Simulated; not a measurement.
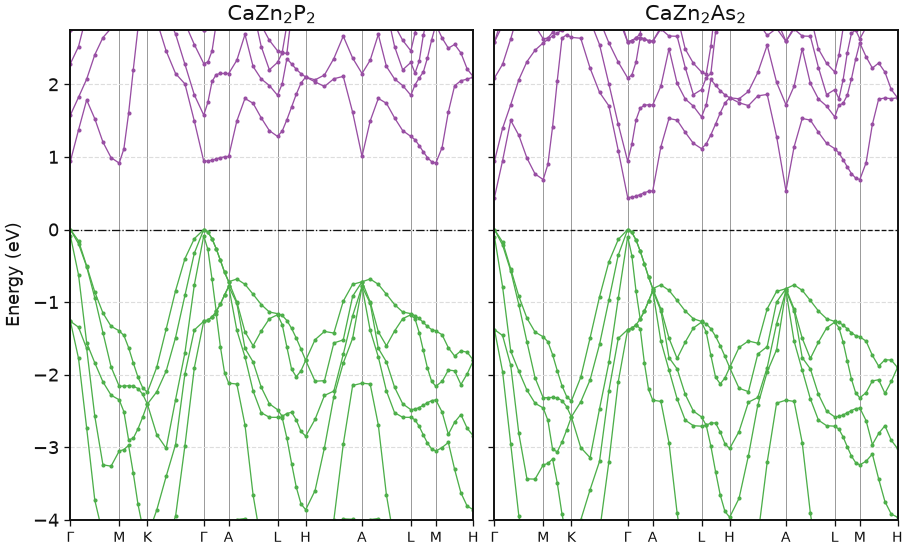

Band structures of two compounds with space group P-3m1 and 5 atoms in the cell that differ in one element, each in its own cell. Zero is the valence-band top, or the Fermi level for a metal. Level of theory: DFT with PBE, PAW plane waves, no spin polarisation.

### What does putting As in place of P do to the gap?

Gaps along the path: CaZn$_{2}$P$_{2}$ 0.92 eV, at 19.9 Å³ per atom; CaZn$_{2}$As$_{2}$ 0.44 eV (direct), at 21.0 Å³ per atom. Going from P to the heavier As narrows the gap by 0.47 eV.

Cost: two timed runs behind this (inputs of 5 atoms) took 40 s of wall time each, on one thread (processor not recorded). The program was a development build.
